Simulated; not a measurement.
# Single-point calculation, with input and output: TaN (part 2 of 2)

Continued. System: TaN (P6₃mc, 8 atoms in the cell). Method: DFT PBE+U, scalar-relativistic, plane waves, PAW, Ueff = 2 eV on Ta atom 1 d; Ueff = 2 eV on Ta atom 2 d; Ueff = 2 eV on Ta atom 5 d; Ueff = 2 eV on Ta atom 6 d, spin-polarised; cutoff 420 eV, 7×7×4 k-mesh, Gaussian smearing of 0.05 eV, collinear spins. The structure derives from an entry of the Crystallography Open Database. It belongs to a series of runs on one base structure; here: ferromagnetic start, free, natural orbitals of the symmetric run filled by rank.

## Log, continued
```
  k-point 0 ↑: bands = ["-45.6288", "-45.5319", "-45.5282", "-45.5032", "-13.4203", "-13.3938", "-13.1957", "-12.8007", "-12.5913", "-12.3788", "-12.3015", "-12.2973", "-12.2960", "-12.1106", "-12.1051", "-12.0669", "3.4888", "5.1251", "5.5050", "6.0594", "13.4506", "13.9455", "13.9636", "13.9638", "14.3121", "14.9359", "14.9370", "15.1884", "15.2076", "16.4148", "16.5974", "17.5527", "20.4105", "21.8489", "22.1787", "22.1805", "22.3684", "23.2505", "24.3903", "24.8553", "24.9290", "25.6197", "25.6212", "26.7134", "27.1149", "27.1822", "27.3174", "28.3519"]
  k-point 1 ↑: bands = ["-45.6147", "-45.5431", "-45.5274", "-45.5067", "-13.4587", "-13.3065", "-13.2407", "-12.6379", "-12.5491", "-12.3500", "-12.3413", "-12.2867", "-12.2739", "-12.2684", "-12.1389", "-12.1334", "3.8531", "5.0263", "5.6137", "6.0241", "13.2195", "13.4613", "13.9338", "14.0600", "14.0603", "14.4789", "14.7410", "14.7420", "15.5154", "16.2832", "16.4383", "17.1652", "21.1418", "22.5197", "22.7519", "22.7534", "23.1692", "23.9648", "24.6221", "24.8535", "25.3722", "25.4648", "25.4656", "26.0336", "27.8574", "27.8721", "27.9935", "28.0485"]
  k-point 2 ↑: bands = ["-45.5793", "-45.5793", "-45.5166", "-45.5166", "-13.4538", "-13.4538", "-12.7836", "-12.7836", "-12.4461", "-12.4461", "-12.4149", "-12.4149", "-12.2067", "-12.2067", "-12.2012", "-12.2012", "4.5775", "4.5775", "5.8567", "5.8567", "13.0085", "13.0085", "13.7159", "13.7159", "14.3528", "14.3528", "14.3534", "14.3534", "16.2625", "16.2625", "16.3014", "16.3014", "22.3340", "22.3340", "24.1967", "24.1967", "24.1974", "24.1974", "24.5921", "24.5921", "25.0550", "25.0550", "25.2357", "25.2357", "27.7754", "27.7754", "28.6180", "28.6180"]
  k-point 47 ↓: bands = ["-45.5253", "-45.5253", "-45.5120", "-45.5120", "-13.3383", "-13.3383", "-13.2549", "-13.2549", "-12.7458", "-12.7458", "-12.5642", "-12.5642", "-12.3653", "-12.3653", "-12.3463", "-12.3463", "5.8401", "5.8401", "6.0997", "6.0997", "13.3640", "13.3640", "13.8375", "13.8375", "15.2037", "15.2037", "15.3043", "15.3043", "16.1057", "16.1057", "16.4795", "16.4795", "21.2691", "21.2691", "22.3377", "22.3377", "23.9274", "23.9274", "24.6685", "24.6685", "25.7686", "25.7686", "25.9082", "25.9082", "27.4467", "27.4467", "28.2167", "28.2167"]
Occupation matrices written to [file]
--- Löwdin populations: 8 sites ---
  site symbol       q [e]    m [muB]
     0     Ta     12.3659     0.0000
     1     Ta     12.3659     0.0000
     2      N      5.5288    -0.0000
     3      N      5.5288    -0.0000
     4     Ta     12.3659     0.0000
     5     Ta     12.3659     0.0000
     6      N      5.5288    -0.0000
     7      N      5.5288    -0.0000
  spilling = 0.005848 (of n_electrons = 72.000000)
--- Occupation matrices: 4 shells (run DFT+U table (all-electron-ortho-atomic); ε = 2.16e-4) ---
  Ta0 d_5D: site group C3v (3m); on the run's cell Cs (m)
  Ta0 d_5D up     Tr n = 2.0204  λ = 0.352 0.354 0.421 0.446 0.447  [xz 0.72 (E 1.00) E(1.00)/A''(1.00) | yz 0.73 (E 1.00) E(1.00)/A'(1.00) | z2 1.00 (T2 1.00) A1(1.00)/A'(1.00) | xy 0.72 (T2 1.00) E(1.00)/A''(1.00) | x2-y2 0.73 (T2 1.00) E(1.00)/A'(1.00)]
  Ta0 d_5D dn     Tr n = 2.0204  λ = 0.352 0.354 0.421 0.446 0.447  [xz 0.72 (E 1.00) E(1.00)/A''(1.00) | yz 0.73 (E 1.00) E(1.00)/A'(1.00) | z2 1.00 (T2 1.00) A1(1.00)/A'(1.00) | xy 0.72 (T2 1.00) E(1.00)/A''(1.00) | x2-y2 0.73 (T2 1.00) E(1.00)/A'(1.00)]
  specified occupation → Ta0 d_5D up: matrix, ‖Δ‖_F = 0.9650, Tr Δ = -0.0204, displaced = 1.0573, d_λ = 0.9650; orbital distance = 0.0018
  specified occupation → Ta0 d_5D dn: matrix, ‖Δ‖_F = 0.8641, Tr Δ = -1.9204, displaced = 0.9602, d_λ = 0.8641; orbital distance = 0.0000
  Ta1 d_5D: site group C3v (3m); on the run's cell Cs (m)
  Ta1 d_5D up     Tr n = 2.0204  λ = 0.352 0.354 0.421 0.446 0.447  [xz 0.72 (E 1.00) E(1.00)/A''(1.00) | yz 0.73 (E 1.00) E(1.00)/A'(1.00) | z2 1.00 (T2 1.00) A1(1.00)/A'(1.00) | xy 0.72 (T2 1.00) E(1.00)/A''(1.00) | x2-y2 0.73 (T2 1.00) E(1.00)/A'(1.00)]
  Ta1 d_5D dn     Tr n = 2.0204  λ = 0.352 0.354 0.421 0.446 0.447  [xz 0.72 (E 1.00) E(1.00)/A''(1.00) | yz 0.73 (E 1.00) E(1.00)/A'(1.00) | z2 1.00 (T2 1.00) A1(1.00)/A'(1.00) | xy 0.72 (T2 1.00) E(1.00)/A''(1.00) | x2-y2 0.73 (T2 1.00) E(1.00)/A'(1.00)]
  specified occupation → Ta1 d_5D up: matrix, ‖Δ‖_F = 0.9650, Tr Δ = -0.0204, displaced = 1.0573, d_λ = 0.9650; orbital distance = 0.0018
  specified occupation → Ta1 d_5D dn: matrix, ‖Δ‖_F = 0.8641, Tr Δ = -1.9204, displaced = 0.9602, d_λ = 0.8641; orbital distance = 0.0000
  Ta4 d_5D: site group C3v (3m); on the run's cell Cs (m)
  Ta4 d_5D up     Tr n = 2.0204  λ = 0.352 0.354 0.421 0.446 0.447  [xz 0.72 (E 1.00) E(1.00)/A''(1.00) | yz 0.73 (E 1.00) E(1.00)/A'(1.00) | z2 1.00 (T2 1.00) A1(1.00)/A'(1.00) | xy 0.72 (T2 1.00) E(1.00)/A''(1.00) | x2-y2 0.73 (T2 1.00) E(1.00)/A'(1.00)]
  Ta4 d_5D dn     Tr n = 2.0204  λ = 0.352 0.354 0.421 0.446 0.447  [xz 0.72 (E 1.00) E(1.00)/A''(1.00) | yz 0.73 (E 1.00) E(1.00)/A'(1.00) | z2 1.00 (T2 1.00) A1(1.00)/A'(1.00) | xy 0.72 (T2 1.00) E(1.00)/A''(1.00) | x2-y2 0.73 (T2 1.00) E(1.00)/A'(1.00)]
  specified occupation → Ta4 d_5D up: matrix, ‖Δ‖_F = 0.9650, Tr Δ = -0.0204, displaced = 1.0573, d_λ = 0.9650; orbital distance = 0.0018
  specified occupation → Ta4 d_5D dn: matrix, ‖Δ‖_F = 0.8641, Tr Δ = -1.9204, displaced = 0.9602, d_λ = 0.8641; orbital distance = 0.0000
  Ta5 d_5D: site group C3v (3m); on the run's cell Cs (m)
  Ta5 d_5D up     Tr n = 2.0204  λ = 0.352 0.354 0.421 0.446 0.447  [xz 0.72 (E 1.00) E(1.00)/A''(1.00) | yz 0.73 (E 1.00) E(1.00)/A'(1.00) | z2 1.00 (T2 1.00) A1(1.00)/A'(1.00) | xy 0.72 (T2 1.00) E(1.00)/A''(1.00) | x2-y2 0.73 (T2 1.00) E(1.00)/A'(1.00)]
  Ta5 d_5D dn     Tr n = 2.0204  λ = 0.352 0.354 0.421 0.446 0.447  [xz 0.72 (E 1.00) E(1.00)/A''(1.00) | yz 0.73 (E 1.00) E(1.00)/A'(1.00) | z2 1.00 (T2 1.00) A1(1.00)/A'(1.00) | xy 0.72 (T2 1.00) E(1.00)/A''(1.00) | x2-y2 0.73 (T2 1.00) E(1.00)/A'(1.00)]
  specified occupation → Ta5 d_5D up: matrix, ‖Δ‖_F = 0.9650, Tr Δ = -0.0204, displaced = 1.0573, d_λ = 0.9650; orbital distance = 0.0018
  specified occupation → Ta5 d_5D dn: matrix, ‖Δ‖_F = 0.8641, Tr Δ = -1.9204, displaced = 0.9602, d_λ = 0.8641; orbital distance = 0.0000
  Tr n, λ and their labels are of the run-group-symmetrised matrices; stabiliser: 16 of 16 elements of G0×{1,Θ} (closed), max defect 9.5e-7 at τ = 4.6e-5
```

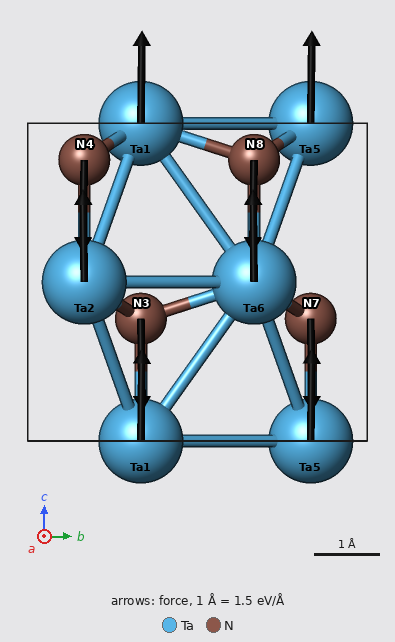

*Forces on the atoms as black arrows (ball-and-stick view of the cell of the calculation, along the a axis; atoms are numbered from 1 in the order of the input).*

The largest act on all 4 N atoms (2.17 eV/Å); all 4 Ta atoms (2.17 eV/Å). The geometry is not a stationary point of this energy.

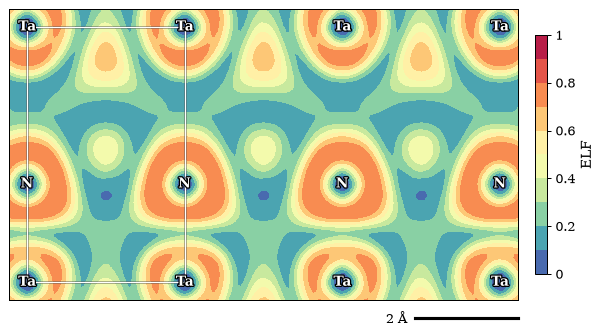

*Electron localisation function on the (010) plane of the calculation cell.*

The section cuts through Ta and N sites. Ta–Ta (3.05 Å): the ELF is about 0.45 at the midpoint; no localised pair between them. Ta–N (1.90 Å): the ELF peaks at about 0.80 in the valence shell of N, 0.6 Å from its nucleus, and drops to about 0.30 between the two atoms; a polar contact without a shared pair, in a metal. The strong features right at Ta lie inside the PAW spheres (semicore, d or f shells) and say nothing about bonding. The plotted fields are those of the smooth pseudo-waves, so they aren't physical inside the PAW spheres.

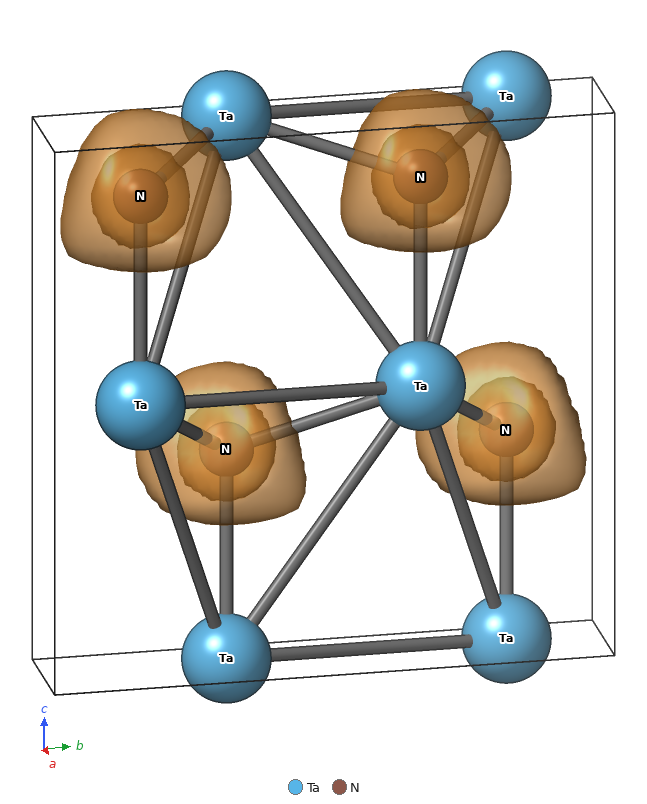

*Isosurface of the ELF at 0.7 (orange), seen at an oblique angle. Only the valence region is drawn (cores and ρ < 0.01 e/Å³ removed). Sticks mark near contacts. The outline is the calculation cell.*

Profiles from the grid: Ta–N (1.85 Å): the ELF peaks at about 0.80 in the valence shell of N, 0.6 Å from its nucleus, and drops to about 0.30 between the two atoms. Ta–Ta (3.03 Å): the ELF is about 0.45 at the midpoint; no localised pair between them.

The run was set up as follows.

## The input
```yaml
crystal:
  lattice:
    - [3.05000204, 0.0, 0.0]
    - [-3.05000204, 5.2827585, 0.0]
    - [0.0, 0.0, 4.94000153]
  atoms:
    - { symbol: Ta, position: [0.3333333333, 0.3333333334, 0.0], spin: 2.0 }
    - { symbol: Ta, position: [0.6666666667, 0.1666666666, 0.5], spin: 2.0 }
    - { symbol: "N", position: [0.3333333333, 0.3333333334, 0.385] }
    - { symbol: "N", position: [0.6666666667, 0.1666666666, 0.885] }
    - { symbol: Ta, position: [0.3333333333, 0.8333333333, 0.0], spin: 2.0 }
    - { symbol: Ta, position: [0.6666666667, 0.6666666666, 0.5], spin: 2.0 }
    - { symbol: "N", position: [0.3333333333, 0.8333333333, 0.385] }
    - { symbol: "N", position: [0.6666666667, 0.6666666666, 0.885] }
basis:
  ecutwfc: 420
  ecutrho_ratio: 4
kpoints:
  mp_grid: { grid: [7, 7, 4] }
hamiltonian:
  xc: pbe
  hubbard:
    sites:
      - { site: 0, l: d, u_eff: 2.0, starting_ns: [{ spin: up, occupation_matrix: s0up }, { spin: down, occupation_matrix: s0down }] }
      - { site: 1, l: d, u_eff: 2.0, starting_ns: [{ spin: up, occupation_matrix: s1up }, { spin: down, occupation_matrix: s1down }] }
      - { site: 4, l: d, u_eff: 2.0, starting_ns: [{ spin: up, occupation_matrix: s4up }, { spin: down, occupation_matrix: s4down }] }
      - { site: 5, l: d, u_eff: 2.0, starting_ns: [{ spin: up, occupation_matrix: s5up }, { spin: down, occupation_matrix: s5down }] }
    occupation_matrices:
      s0up:
        matrix:
          - [0.02069, 0.0, -0.01338, 0.02186, 0.0]
          - [0.0, 0.28495, 0.0, 0.0, -0.42604]
          - [-0.01338, 0.0, 0.27865, -0.42266, 0.0]
          - [0.02186, 0.0, -0.42266, 0.71066, 0.0]
          - [0.0, -0.42604, 0.0, 0.0, 0.70505]
      s0down:
        matrix:
          - [0.02, 0.0, 0.0, 0.0, 0.0]
          - [0.0, 0.02, 0.0, 0.0, 0.0]
          - [0.0, 0.0, 0.02, 0.0, 0.0]
          - [0.0, 0.0, 0.0, 0.02, 0.0]
          - [0.0, 0.0, 0.0, 0.0, 0.02]
      s1up:
        matrix:
          - [0.02069, 0.0, 0.01338, 0.02186, 0.0]
          - [0.0, 0.28495, 0.0, 0.0, 0.42604]
          - [0.01338, 0.0, 0.27865, 0.42266, 0.0]
          - [0.02186, 0.0, 0.42266, 0.71066, 0.0]
          - [0.0, 0.42604, 0.0, 0.0, 0.70505]
      s1down:
        matrix:
          - [0.02, 0.0, 0.0, 0.0, 0.0]
          - [0.0, 0.02, 0.0, 0.0, 0.0]
          - [0.0, 0.0, 0.02, 0.0, 0.0]
          - [0.0, 0.0, 0.0, 0.02, 0.0]
          - [0.0, 0.0, 0.0, 0.0, 0.02]
      s4up:
        matrix:
          - [0.02069, 0.0, -0.01338, 0.02186, 0.0]
          - [0.0, 0.28495, 0.0, 0.0, -0.42604]
          - [-0.01338, 0.0, 0.27865, -0.42266, 0.0]
          - [0.02186, 0.0, -0.42266, 0.71066, 0.0]
          - [0.0, -0.42604, 0.0, 0.0, 0.70505]
      s4down:
        matrix:
          - [0.02, 0.0, 0.0, 0.0, 0.0]
          - [0.0, 0.02, 0.0, 0.0, 0.0]
          - [0.0, 0.0, 0.02, 0.0, 0.0]
          - [0.0, 0.0, 0.0, 0.02, 0.0]
          - [0.0, 0.0, 0.0, 0.0, 0.02]
      s5up:
        matrix:
          - [0.02069, 0.0, 0.01338, 0.02186, 0.0]
          - [0.0, 0.28495, 0.0, 0.0, 0.42604]
          - [0.01338, 0.0, 0.27865, 0.42266, 0.0]
          - [0.02186, 0.0, 0.42266, 0.71066, 0.0]
          - [0.0, 0.42604, 0.0, 0.0, 0.70505]
      s5down:
        matrix:
          - [0.02, 0.0, 0.0, 0.0, 0.0]
          - [0.0, 0.02, 0.0, 0.0, 0.0]
          - [0.0, 0.0, 0.02, 0.0, 0.0]
          - [0.0, 0.0, 0.0, 0.02, 0.0]
          - [0.0, 0.0, 0.0, 0.0, 0.02]
    ns_hold: { iters: 10 }
scf:
  occupations: { method: gaussian, width: 0.05 }
  lower_state_search: "off"
  max_iter: 150
output:
  forces: true
  stress: true
  eigenvalues: true
  populations: true
  hubbard:
    sites:
      - { site: 0, l: d }
      - { site: 1, l: d }
      - { site: 4, l: d }
      - { site: 5, l: d }
  write_density: true
  write_potential: true
  elf: true
  volumetric_format: npy
magnetization:
  spin_polarized: true
```

Run as:
```bash
dft run input.yaml --threads 4 --pin off --max-ram 6144MiB --backend cpu --events-out ev --progress --plain --runs-dir out
```

## Summary

```json
{"quantity": "outcome", "value": "converged"}
{"quantity": "space group (tolerance 0.01 Å)", "value": "P6₃mc (186)"}
{"quantity": "electrons treated", "value": "72"}
{"quantity": "free energy", "value": "−41250.3560 eV"}
{"quantity": "Fermi energy", "value": "22.844 eV"}
{"quantity": "gap on the k-point mesh", "value": "none (metallic)"}
{"quantity": "net moment of the cell", "value": "0.00 μB"}
{"quantity": "integrated absolute moment", "value": "0.00 μB"}
{"quantity": "pressure", "value": "139.01 GPa"}
{"quantity": "largest force (length of the vector)", "value": "2.170 eV/Å"}
{"quantity": "hardware", "value": "4 threads of Arm Neoverse V2, 24 GiB of memory available, shared host"}
{"quantity": "wall time", "value": "26 s (CPU time 1.7 min)"}
{"quantity": "peak memory", "value": "0.64 GiB"}
```

## Remarks

The program warns: starting moments were lost or changed; the typed occupations were not kept. Spin–orbit coupling is left out, which matters for Ta. The cell is under a pressure of 139 GPa at this level, so it is not at its volume of zero pressure.
